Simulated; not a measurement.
## Run report: C$_{12}$Cl, geometry relaxation (part 1 of 3)

System: C$_{12}$Cl (slab, 13 atoms in the cell).
Method: DFT PBE, scalar-relativistic, plane waves, PAW, PAW set soft_1, no spin polarisation.

The structure derives from a Materials Project entry. The input holds or restrains some coordinates. Figures and captions count atoms from 1; the log counts them from 0 in places.

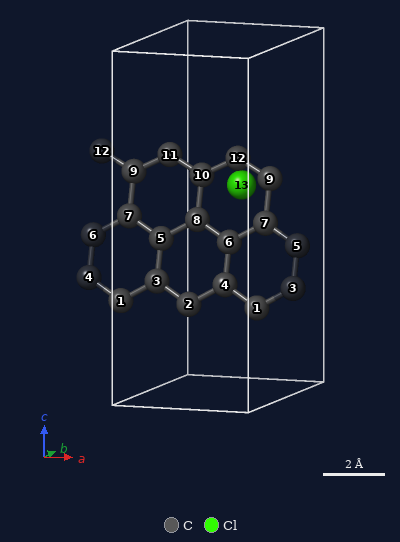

Figure 1. The starting structure (ball-and-stick view of the cell of the calculation, with the vacuum cut short, seen slightly off an axis; neighbours outside the cell are drawn fainter; atoms are numbered from 1 in the order of the input). An atom can appear more than once, as a periodic image.

Input file:
```yaml
crystal:
  lattice:
    - [4.9326910638, 0.0, 0.0]
    - [-1.2331727659, 8.7858796652, 0.0]
    - [0.0, 0.0, 20.2907143276]
  atoms:
    - { symbol: C, position: [0.0197005045, 0.0788020181, 0.1971345087] }
    - { symbol: C, position: [0.5197005045, 0.0788020181, 0.1971345087] }
    - { symbol: C, position: [0.2746256306, 0.0985025226, 0.2311704171] }
    - { symbol: C, position: [0.7746256306, 0.0985025226, 0.2311704171] }
    - { symbol: C, position: [0.2844758829, 0.1379035317, 0.2992422339] }
    - { symbol: C, position: [0.7844758829, 0.1379035317, 0.2992422339] }
    - { symbol: C, position: [0.0392966974, 0.1571967136, 0.3324023517] }
    - { symbol: C, position: [0.5392966974, 0.1571967136, 0.3324023517] }
    - { symbol: C, position: [0.0496769426, 0.1987212268, 0.4035397394] }
    - { symbol: C, position: [0.5496769426, 0.1987212268, 0.4035397394] }
    - { symbol: C, position: [0.3040736089, 0.2163107297, 0.4332382875] }
    - { symbol: C, position: [0.8040736089, 0.2163107297, 0.4332382875] }
    - { symbol: Cl, position: [0.5540736089, 0.7163107297, 0.3612841918] }
basis:
  ecutwfc: 420
kpoints:
  mp_grid: { grid: [6, 3, 1] }
hamiltonian:
  xc: pbe
  pseudopotentials: { kind: paw, paw: { folder: soft_1 } }
scf:
  occupations: { method: gaussian, width: 0.1 }
output:
  forces: true
  eigenvalues: true
  write_density: true
  write_potential: true
  elf: true
  volumetric_format: npy
relax:
  adjacent_minimum: "off"
  f_tol: 0.025
  max_steps: 16
  constraints:
    - { sites: [0, 1, 2, 3, 4, 5, 6, 7, 8, 9, 10, 11] }
    - { sites: [12], fix: xy }
efield:
  axis: 3
  dipole_correction: true
  ramp_width: 0.04
```

Run on 4 threads of Arm Neoverse V2, 24 GiB of memory available, shared host.

Launch command:
```bash
dft run input.yaml --threads 4 --pin off --max-ram 12288MiB --backend cpu --events-out ev --progress --plain --runs-dir out
```

Log:
```
Engine: dft, aarch64-unknown-linux-gnu
Pseudopotentials: kind: paw
Pseudopotential: C, paw, valence charge 4, recommended cutoff 420 eV (normal), [file]
Pseudopotential: Cl, paw, valence charge 7, recommended cutoff 420 eV (normal), [file]
Functional definition: PBE
  parameter kappa = 0.804
  parameter beta = 0.06672455060314922
  exchange = pbe_x(kappa = kappa, mu = beta*pi^2/3)
  correlation = pbe_c(beta = beta)
Crystal: 13 atoms, lattice volume = 879.360 Å³
Basis set: ecut = 420 eV, 17169 PW (Γ), exchange–correlation on 72×120×288 points (8 copies of the dense FFT grid, shifted against one another)
Bands: 41, of which v1, the nominal top of the filled ones, is band 28 counted from 1 (27 counted from 0)
Symmetry: 1 space group operations
Space group: P1 (ITA 1), of the structure as read, at distance tolerance 9.6e-5 Å
k-points: 10 of 18 (time reversal used)
Non-local potential: C, projectors of the file, l = 0: 2, l = 1: 2, l = 2: 1
Non-local potential: Cl, projectors of the file, l = 0: 2, l = 1: 2, l = 2: 1
PAW form: soft (Blöchl's): semilocal exchange-correlation on the pseudo side does not see the compensation charge
PAW one-centre angular grid: C, 110 points (default); XC on 64 Gauss nodes
PAW one-centre angular grid: Cl, 110 points (default); XC on 64 Gauss nodes
Initial wavefunctions: pseudopotential atomic-orbital guess
Functional: x = pbe(κ = 0.804, μ = 0.2195149727645171), c = pbe(β = 0.06672455060314922)
SCF iter   1: F=—  HF=-4082.510168 eV  |F-HF|=—  |Δ(HF+E_count)|=         —  Δρ=4.62e-2  dr2=2.63e1  ethr=3.10e-3  p=0.000 e·Å  D=4.79e-9 V/Å  ΔV_dip=-0.00 eV  dr2_dipole=8.31e-1  V_vac-E_F(+/−)=8.57/8.57 eV  ⟨swp⟩=8.5  Hψ=2122  notcnv=0  defer=23
efield: sawtooth ramp at fractional position 0.7952 (placed from the atoms, in the widest stretch of the axis that holds none; the zero of the levels goes with the place), width 0.0400; the density the first Hamiltonian is built on has a dipole p = 0.000 e·Å; the dipole correction subtracts the counter field D = 4.79e-9 V/Å, which shifts the + side's vacuum level by -0.00 eV against the − side's; the planar-averaged density in the ramp window peaks in size at 1.4e-7 e/Å³
preconditioner: auto → LDOS  [metal: Δε(μ)=0.008 eV  Ē_g=12.412 eV  σ=0.100 eV  W_gap=0.05  n_scr=84 (ndim 8)  ℏωp=8.9 eV  f_vac=0.725  D(μ)=33.97/eV (n_scr^D=258)  β→1.0]
SCF iter   2: F=—  HF=-4077.096606 eV  |F-HF|=—  |Δ(HF+E_count)|=    5.41e0  Δρ=1.76e-2  dr2=9.91e0  ethr=3.10e-3  p=-0.094 e·Å  D=-1.94e-2 V/Å  ΔV_dip=0.39 eV  dr2_dipole=1.43e0  V_vac-E_F(+/−)=7.60/7.21 eV  ⟨swp⟩=3.8  Hψ=1067  notcnv=0  defer=62
SCF iter   3: F=—  HF=-4077.403986 eV  |F-HF|=—  |Δ(HF+E_count)|=   3.07e-1  Δρ=2.64e-2  dr2=2.27e1  ethr=3.10e-3  p=-0.090 e·Å  D=-1.86e-2 V/Å  ΔV_dip=0.38 eV  dr2_dipole=4.45e-1  V_vac-E_F(+/−)=7.18/6.80 eV  ⟨swp⟩=3.2  Hψ=796  notcnv=0  defer=62
SCF iter   4: F=—  HF=-4077.342813 eV  |F-HF|=—  |Δ(HF+E_count)|=   6.12e-2  Δρ=2.01e-2  dr2=1.63e1  ethr=3.10e-3  p=-0.161 e·Å  D=-3.30e-2 V/Å  ΔV_dip=0.67 eV  dr2_dipole=3.98e0  V_vac-E_F(+/−)=7.29/6.62 eV  ⟨swp⟩=2.3  Hψ=507  notcnv=0  defer=62
SCF iter   5: F=—  HF=-4076.935151 eV  |F-HF|=—  |Δ(HF+E_count)|=   4.08e-1  Δρ=5.57e-3  dr2=8.46e-1  ethr=3.10e-3  p=-0.075 e·Å  D=-1.55e-2 V/Å  ΔV_dip=0.31 eV  dr2_dipole=1.57e-3  V_vac-E_F(+/−)=7.19/6.88 eV  ⟨swp⟩=1.0  Hψ=490  notcnv=0  defer=69
SCF iter   6: F=—  HF=-4076.939697 eV  |F-HF|=—  |Δ(HF+E_count)|=   4.55e-3  Δρ=3.64e-3  dr2=2.72e-1  ethr=1.54e-3  p=-0.046 e·Å  D=-9.41e-3 V/Å  ΔV_dip=0.19 eV  dr2_dipole=4.29e-3  V_vac-E_F(+/−)=6.88/6.69 eV  ⟨swp⟩=1.0  Hψ=337  notcnv=0  defer=73
SCF iter   7: F=—  HF=-4076.946050 eV  |F-HF|=—  |Δ(HF+E_count)|=   6.35e-3  Δρ=5.36e-3  dr2=5.83e-1  ethr=4.95e-4  p=-0.037 e·Å  D=-7.66e-3 V/Å  ΔV_dip=0.16 eV  dr2_dipole=7.80e-3  V_vac-E_F(+/−)=6.79/6.64 eV  ⟨swp⟩=1.0  Hψ=337  notcnv=0  defer=73
SCF iter   8: F=—  HF=-4076.932779 eV  |F-HF|=—  |Δ(HF+E_count)|=   1.33e-2  Δρ=1.32e-3  dr2=4.44e-2  ethr=4.95e-4  p=-0.033 e·Å  D=-6.72e-3 V/Å  ΔV_dip=0.14 eV  dr2_dipole=1.65e-3  V_vac-E_F(+/−)=6.77/6.63 eV  ⟨swp⟩=1.0  Hψ=337  notcnv=0  defer=73
SCF iter   9: F=—  HF=-4076.932491 eV  |F-HF|=—  |Δ(HF+E_count)|=   2.88e-4  Δρ=7.77e-4  dr2=5.67e-3  ethr=8.07e-5  p=-0.031 e·Å  D=-6.42e-3 V/Å  ΔV_dip=0.13 eV  dr2_dipole=3.63e-4  V_vac-E_F(+/−)=6.75/6.62 eV  ⟨swp⟩=1.8  Hψ=508  notcnv=0  defer=63
SCF iter  10: F=—  HF=-4076.932427 eV  |F-HF|=—  |Δ(HF+E_count)|=   6.40e-5  Δρ=4.05e-4  dr2=5.10e-3  ethr=1.03e-5  p=-0.029 e·Å  D=-5.98e-3 V/Å  ΔV_dip=0.12 eV  dr2_dipole=8.14e-4  V_vac-E_F(+/−)=6.73/6.61 eV  ⟨swp⟩=1.3  Hψ=359  notcnv=0  defer=63
SCF iter  11: F=—  HF=-4076.932519 eV  |F-HF|=—  |Δ(HF+E_count)|=   9.14e-5  Δρ=2.81e-4  dr2=9.37e-4  ethr=9.28e-6  p=-0.026 e·Å  D=-5.36e-3 V/Å  ΔV_dip=0.11 eV  dr2_dipole=1.06e-4  V_vac-E_F(+/−)=6.72/6.61 eV  ⟨swp⟩=1.0  Hψ=345  notcnv=0  defer=63
SCF iter  12: F=—  HF=-4076.932517 eV  |F-HF|=—  |Δ(HF+E_count)|=   1.39e-6  Δρ=1.75e-4  dr2=2.74e-4  ethr=1.70e-6  p=-0.026 e·Å  D=-5.34e-3 V/Å  ΔV_dip=0.11 eV  dr2_dipole=4.73e-6  V_vac-E_F(+/−)=6.72/6.61 eV  ⟨swp⟩=1.0  Hψ=345  notcnv=0  defer=63
SCF iter  13: F=—  HF=-4076.932506 eV  |F-HF|=—  |Δ(HF+E_count)|=   1.13e-5  Δρ=5.21e-5  dr2=5.34e-5  ethr=4.98e-7  p=-0.026 e·Å  D=-5.27e-3 V/Å  ΔV_dip=0.11 eV  dr2_dipole=1.02e-6  V_vac-E_F(+/−)=6.72/6.61 eV  ⟨swp⟩=1.0  Hψ=348  notcnv=0  defer=63
SCF iter  14: F=-4076.932511 eV  HF=-4076.932509 eV  |F-HF|=1.78e-6  |Δ(HF+E_count)|=   3.56e-6  Δρ=2.52e-5  dr2=6.66e-6  ethr=2.84e-8  p=-0.025 e·Å  D=-5.20e-3 V/Å  ΔV_dip=0.11 eV  dr2_dipole=5.63e-7  V_vac-E_F(+/−)=6.72/6.62 eV  ⟨swp⟩=31.5  Hψ=5153  notcnv=0
SCF 1 converged in 14 iterations: F = -4076.932511 eV  dr2 = 6.66e-6
  greatest PAW one-centre occupation: 0.909 electrons in one spin orbital (limit 2), on the Cl atom at site 12 (counted from 0), in its partial waves of l = 0
relax step   1: F+E_penalty+E_count = -4076.93251116 eV  Δ(F+E_penalty+E_count) = +0.000e0 eV  max|allowed force component| = 2.981e-2 eV/Å  Δτ_max = 0.0000 Å  (14 SCF iters, dr2 threshold 1.56e-5 eV, accepted)
Initial density: handed on by an earlier stage of this run
Initial wavefunctions: those handed on with the density
iter 1 solved again at ethr=5.07e-6 eV; its pass at ethr=3.10e-3 eV (dr2=2.79e-3 eV) is discarded
SCF iter   1: F=—  HF=-4076.934030 eV  |F-HF|=—  |Δ(HF+E_count)|=         —  Δρ=2.76e-4  dr2=2.66e-3  ethr=5.07e-6  p=-0.025 e·Å  D=-5.20e-3 V/Å  ΔV_dip=0.11 eV  dr2_dipole=8.94e-7  V_vac-E_F(+/−)=6.72/6.62 eV  ⟨swp⟩=2.0  Hψ=1105  notcnv=0  defer=61
efield: sawtooth ramp at fractional position 0.7952 (handed on by an earlier solve), width 0.0400; the density the first Hamiltonian is built on has a dipole p = -0.025 e·Å; the dipole correction subtracts the counter field D = -5.20e-3 V/Å, which shifts the + side's vacuum level by +0.11 eV against the − side's; the planar-averaged density in the ramp window peaks in size at 3.2e-7 e/Å³
preconditioner: auto → LDOS  [metal: Δε(μ)=0.075 eV  Ē_g=11.967 eV  σ=0.100 eV  W_gap=0.36  n_scr=84 (ndim 8)  ℏωp=9.2 eV  f_vac=0.742  D(μ)=25.63/eV (n_scr^D=178)  β→1.0]
SCF iter   2: F=—  HF=-4076.933760 eV  |F-HF|=—  |Δ(HF+E_count)|=   2.70e-4  Δρ=1.56e-4  dr2=2.06e-4  ethr=4.83e-6  p=-0.023 e·Å  D=-4.71e-3 V/Å  ΔV_dip=0.10 eV  dr2_dipole=5.94e-7  V_vac-E_F(+/−)=6.71/6.62 eV  ⟨swp⟩=2.0  Hψ=389  notcnv=0  defer=61
SCF iter   3: F=—  HF=-4076.933891 eV  |F-HF|=—  |Δ(HF+E_count)|=   1.32e-4  Δρ=3.39e-4  dr2=6.89e-4  ethr=3.74e-7  p=-0.022 e·Å  D=-4.46e-3 V/Å  ΔV_dip=0.09 eV  dr2_dipole=3.80e-7  V_vac-E_F(+/−)=6.71/6.62 eV  ⟨swp⟩=2.6  Hψ=564  notcnv=0  defer=61
SCF iter   4: F=—  HF=-4076.933832 eV  |F-HF|=—  |Δ(HF+E_count)|=   5.93e-5  Δρ=2.18e-4  dr2=2.90e-4  ethr=3.74e-7  p=-0.021 e·Å  D=-4.36e-3 V/Å  ΔV_dip=0.09 eV  dr2_dipole=7.72e-8  V_vac-E_F(+/−)=6.71/6.62 eV  ⟨swp⟩=2.0  Hψ=556  notcnv=0  defer=61
SCF iter   5: F=—  HF=-4076.933800 eV  |F-HF|=—  |Δ(HF+E_count)|=   3.18e-5  Δρ=5.93e-5  dr2=2.82e-5  ethr=3.74e-7  p=-0.021 e·Å  D=-4.28e-3 V/Å  ΔV_dip=0.09 eV  dr2_dipole=1.30e-7  V_vac-E_F(+/−)=6.71/6.62 eV  ⟨swp⟩=1.7  Hψ=352  notcnv=0  defer=61
SCF iter   6: F=—  HF=-4076.933874 eV  |F-HF|=—  |Δ(HF+E_count)|=   7.43e-5  Δρ=9.13e-5  dr2=5.18e-5  ethr=5.12e-8  p=-0.020 e·Å  D=-4.17e-3 V/Å  ΔV_dip=0.08 eV  dr2_dipole=4.87e-7  V_vac-E_F(+/−)=6.71/6.62 eV  ⟨swp⟩=2.0  Hψ=559  notcnv=0  defer=61
SCF iter   7: F=—  HF=-4076.933871 eV  |F-HF|=—  |Δ(HF+E_count)|=   3.62e-6  Δρ=1.97e-5  dr2=4.19e-6  ethr=5.12e-8  p=-0.020 e·Å  D=-4.09e-3 V/Å  ΔV_dip=0.08 eV  dr2_dipole=3.56e-7  V_vac-E_F(+/−)=6.71/6.62 eV  ⟨swp⟩=1.0  Hψ=345  notcnv=0  defer=61
SCF iter   8: F=—  HF=-4076.933872 eV  |F-HF|=—  |Δ(HF+E_count)|=   7.08e-7  Δρ=2.12e-5  dr2=3.10e-6  ethr=7.61e-9  p=-0.020 e·Å  D=-4.06e-3 V/Å  ΔV_dip=0.08 eV  dr2_dipole=1.12e-7  V_vac-E_F(+/−)=6.71/6.62 eV  ⟨swp⟩=2.0  Hψ=355  notcnv=0  defer=61
SCF iter   9: F=—  HF=-4076.933870 eV  |F-HF|=—  |Δ(HF+E_count)|=   1.33e-6  Δρ=4.16e-6  dr2=2.62e-7  ethr=5.64e-9  p=-0.020 e·Å  D=-4.03e-3 V/Å  ΔV_dip=0.08 eV  dr2_dipole=1.55e-8  V_vac-E_F(+/−)=6.71/6.62 eV  ⟨swp⟩=1.0  Hψ=345  notcnv=0  defer=61
SCF iter  10: F=—  HF=-4076.933871 eV  |F-HF|=—  |Δ(HF+E_count)|=   4.55e-7  Δρ=2.97e-6  dr2=1.45e-7  ethr=1.82e-10  p=-0.020 e·Å  D=-4.02e-3 V/Å  ΔV_dip=0.08 eV  dr2_dipole=6.58e-9  V_vac-E_F(+/−)=6.71/6.62 eV  ⟨swp⟩=19.3  Hψ=3245  notcnv=0
SCF iter  11: F=—  HF=-4076.933872 eV  |F-HF|=—  |Δ(HF+E_count)|=   1.08e-6  Δρ=4.66e-6  dr2=1.39e-7  ethr=1.82e-10  p=-0.020 e·Å  D=-4.03e-3 V/Å  ΔV_dip=0.08 eV  dr2_dipole=2.12e-9  V_vac-E_F(+/−)=6.71/6.62 eV  ⟨swp⟩=16.8  Hψ=2855  notcnv=0
SCF iter  12: F=-4076.933872 eV  HF=-4076.933872 eV  |F-HF|=1.01e-7  |Δ(HF+E_count)|=   1.68e-7  Δρ=1.12e-6  dr2=1.64e-8  ethr=1.82e-10  p=-0.020 e·Å  D=-4.03e-3 V/Å  ΔV_dip=0.08 eV  dr2_dipole=2.63e-10  V_vac-E_F(+/−)=6.71/6.62 eV  ⟨swp⟩=13.1  Hψ=2806  notcnv=0
SCF 2 converged in 12 iterations: F = -4076.933872 eV  dr2 = 1.64e-8
[... from here on the iterations of each SCF are left out, up to the last one ...]
relax step   2: F+E_penalty+E_count = -4076.93387205 eV  Δ(F+E_penalty+E_count) = -1.361e-3 eV  max|allowed force component| = 2.767e-2 eV/Å  Δτ_max = 0.0472 Å  (12 SCF iters, accepted)
efield: sawtooth ramp at fractional position 0.7952 (handed on by an earlier solve), width 0.0400; the density the first Hamiltonian is built on has a dipole p = -0.020 e·Å; the dipole correction subtracts the counter field D = -4.03e-3 V/Å, which shifts the + side's vacuum level by +0.08 eV against the − side's; the planar-averaged density in the ramp window peaks in size at 3.6e-7 e/Å³
preconditioner: auto → LDOS  [metal: Δε(μ)=0.001 eV  Ē_g=11.956 eV  σ=0.100 eV  W_gap=0.01  n_scr=84 (ndim 8)  ℏωp=9.2 eV  f_vac=0.742  D(μ)=23.78/eV (n_scr^D=162)  β→1.0]
SCF 3 converged in 15 iterations: F = -4076.938421 eV  dr2 = 4.29e-8
```
